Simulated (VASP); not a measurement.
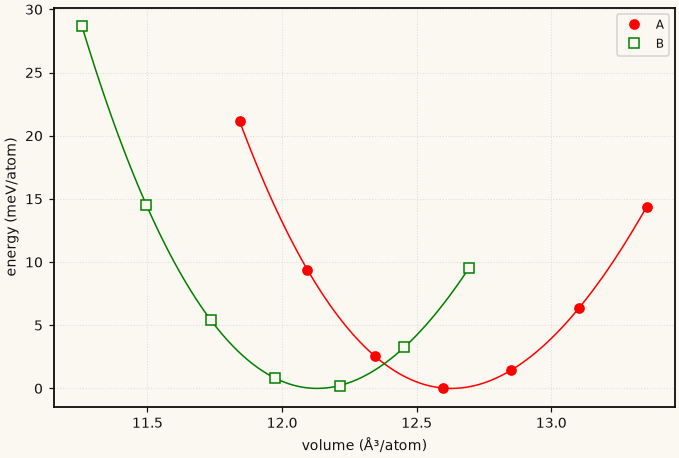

The figure compares two calculations of the energy against volume, each curve from its own zero. The first is for LaF₃, space group Fm-3m (No. 225).

The cell holds 4 atoms.

How it was computed, with VASP 6.6.1: plane-wave DFT, no spin polarisation; energies at scaled volumes of the given cell, shape and fractions fixed, counted from the fit's minimum, third-order Birch-Murnaghan fit. Level: PBE.

| setting | value |
| --- | --- |
| k mesh | 8×8×8 |
| occupations | Fermi–Dirac |
| smearing width | 0.05 eV |
| potentials | VASP PAW PBE potentials, recommended |
| wave cutoff | 520 eV |

In the second, La is replaced by Bi on all its sites, which gives BiF₃ in the same structure.

Question: Which of A and B is the second calculation, and what did the change do?

Answer: B. The equilibrium volume falls from 12.63 to 12.13 Å³/atom (−4.0 %) and the bulk modulus rises from 123 to 127 GPa (+3.3 %).

For BiF₃, limits of the calculation: spin-orbit coupling left out, heavy elements.

V0 and the bulk modulus come from third-order Birch–Murnaghan fits.

Wall times with 4 atoms in the input: PBE single point (2 runs), 23 to 86 s each; PBE equation of state (13 runs), 20 s to 8.8 min each. They ran on one MPI rank of AMD EPYC 7571 or AMD EPYC 9R45 (Zen 5). Launch command: `mpirun -np 1 vasp_std > vasp.out`. This isn't a like-for-like benchmark. The hosts were shared with other jobs.
